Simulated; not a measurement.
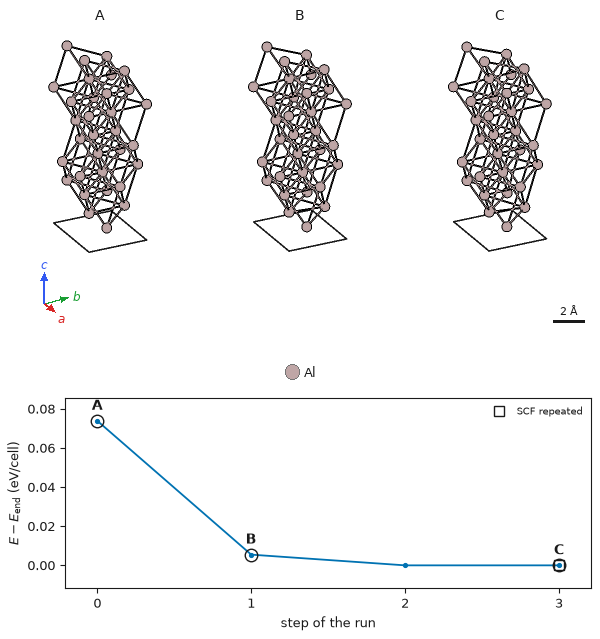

Frames of a relaxation of a slab of composition Al (cut from the Fm-3m phase), marked on the history of the run. A ball-and-stick model of the 2 × 1 repeat of the cell, outlined in the plane, without the vacuum, seen slightly off an axis.

Case: (2 1 0) slab, atoms relaxed. The slab is the (2 1 0) face of Al.

Method: DFT PBEsol, scalar-relativistic, plane waves, PAW. Settings: plane-wave cutoff 420 eV; k-point mesh 10 × 8 × 1; occupations gaussian; smearing width 0.1 eV; no spin polarisation; dipole correction; atoms relaxed in a fixed cell; force threshold 0.02 eV/Å; at most 60 steps.

### What happens along the run?

The largest moves relative to the structure's centre, 0.15 Å, are those of Al atoms. The cell stays as it was. Near-neighbour distances that change, for instance: Al–Al 2.839 → 2.937 Å, Al–Al 2.839 → 2.749 Å, Al–Al 2.839 → 2.772 Å, Al–Al 2.839 → 2.900 Å. Bond angles that change, for instance: Al–Al–Al 120.0° → 126.0°, Al–Al–Al 90.0° → 95.3°, Al–Al–Al 120.0° → 125.0°. After 2 accepted moves (3 points after the start) the energy has fallen by 73.9 meV per cell of the calculation. The largest force component goes from 0.32 to 0.017 eV/Å. 1 step only repeated the SCF at the same geometry. From step 0 to 1: Al atoms move most (0.09 Å), energy −68.4 meV per cell of the calculation. From step 1 to 3: Al atoms move most (0.06 Å), energy −5.5 meV per cell of the calculation.

```csv
step,"E − E(0), meV/atom","largest force component, eV/Å",note
0,0.00,0.3240,
1,-5.26,0.0978,
2,-5.68,0.0175,
3,-5.68,0.0175,"same geometry, SCF repeated"
```

Time and hardware: the PBEsol relaxation behind this (13 atoms in its input) took 2 min of wall time on one thread of AMD EPYC 9R45 (Zen 5), with a peak memory of 0.92 GiB. Launch command: `dft run input.yaml --threads 1 --pin off --max-ram 2560MiB --backend cpu --events-out ev --progress --plain --runs-dir out`. The host was shared with other jobs. The program was a development build.
